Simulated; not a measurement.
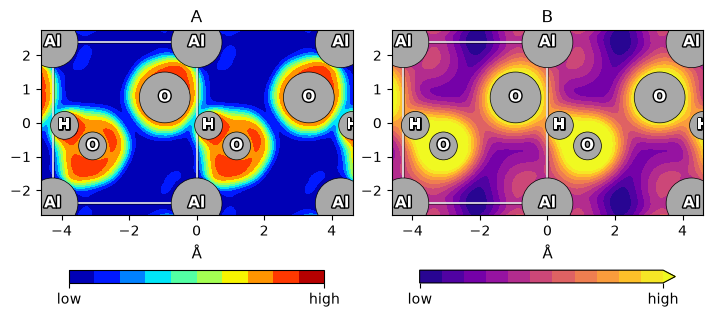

AlHO2: 2 fields on the (100) plane of the conventional cell, with unlabelled colour scales. Grey discs cover the atomic cores.

Space group Pmn2₁.

The calculation used DFT PBE, scalar-relativistic, plane waves, PAW.

### Which field does each panel show? The fields are: electron localisation function and valence pseudo-density.

Panel A: electron localisation function. Panel B: valence pseudo-density. From the grid: O–H (1.03 Å): the density is about 3.4 e/Å³ at the midpoint; the ELF climbs to about 0.95 towards the hydrogen, as it does in any bond to H; a covalent bond by its length. Al–O (1.89 Å): ρ is about 0.61 e/Å³ halfway; the ELF peaks at about 0.85 in the valence shell of O, 0.7 Å from its nucleus, and is about 0.80 at the midpoint.

The run behind this (8 atoms in its input) took 3.9 s of wall time on 2 threads of Intel Xeon Platinum 8488C (Sapphire Rapids), with a peak memory of 0.45 GiB. The host was shared with other jobs. The program was a development build.
